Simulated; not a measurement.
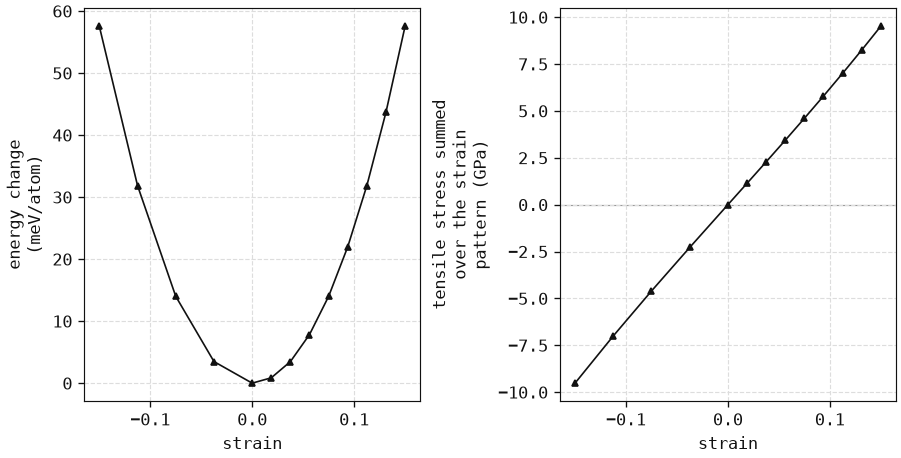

How it was computed, with an electronic-structure code: homogeneous strain of a crystal along one Voigt pattern with engineering shear, fractional coordinates fixed, by plane-wave density functional theory with PAW datasets, free energies less that of the undisturbed cell; scalar-relativistic. Level: LDA, no spin polarisation.

wave cutoff 420 eV; k mesh 12×12×4; occupations Gaussian; smearing width 0.05 eV; k shift (0, 0, 0) (mesh steps); start relaxed; strain pattern (0, 0, 0, 1, 0, 0) (xx yy zz yz xz xy with engineering shear).

Structure:
```yaml
crystal:
  lattice:
    - [2.83811, 0.00000, 0.00000]
    - [-1.41905, 2.45787, 0.00000]
    - [0.00000, 0.00000, 9.33995]
  atoms:
    - { symbol: Al, position: [0.00000, 0.00000, 0.14696] }
    - { symbol: Al, position: [0.00000, 0.00000, 0.85304] }
    - { symbol: O, position: [0.33333, 0.66667, 0.21842] }
    - { symbol: O, position: [0.66667, 0.33333, 0.00000] }
    - { symbol: O, position: [0.33333, 0.66667, 0.78158] }
```

Energy change and tensile stress summed over the strain pattern against strain for Al₂O₃, space group P-6m2 (No. 187).

The points at strain −0.1125, −0.0375, 0.075 and 0.15 follow from computed ones by symmetry.

The energy rises on both sides of the starting structure, which is therefore the lowest of these points. The energy change is 57.56 meV/atom at strain −0.1500 and 57.56 meV/atom at 0.1500; the lowest computed point is at strain 0.0000 (0.00 meV/atom), in a single well. The tensile stress summed over the strain pattern rises from −9.5 GPa at strain −0.1500 to 9.5 GPa at 0.1500, and changes sign near 0.000. The slope of stress against strain at the start, which at zero pressure is the clamped-ion constant C44, is 60.7 GPa.

Timing: 9 of the runs behind this (LDA single point; inputs of 5 atoms) took 8.2 to 16 s of wall time each (median 15 s), on one thread of Intel Xeon Platinum 8259CL (Skylake/Cascade Lake). Launch command: `dft run input.yaml --threads 1 --pin off --max-ram 2560MiB --backend cpu --events-out ev --progress --plain --runs-dir out`. The hosts were shared with other jobs. The program was a development build.
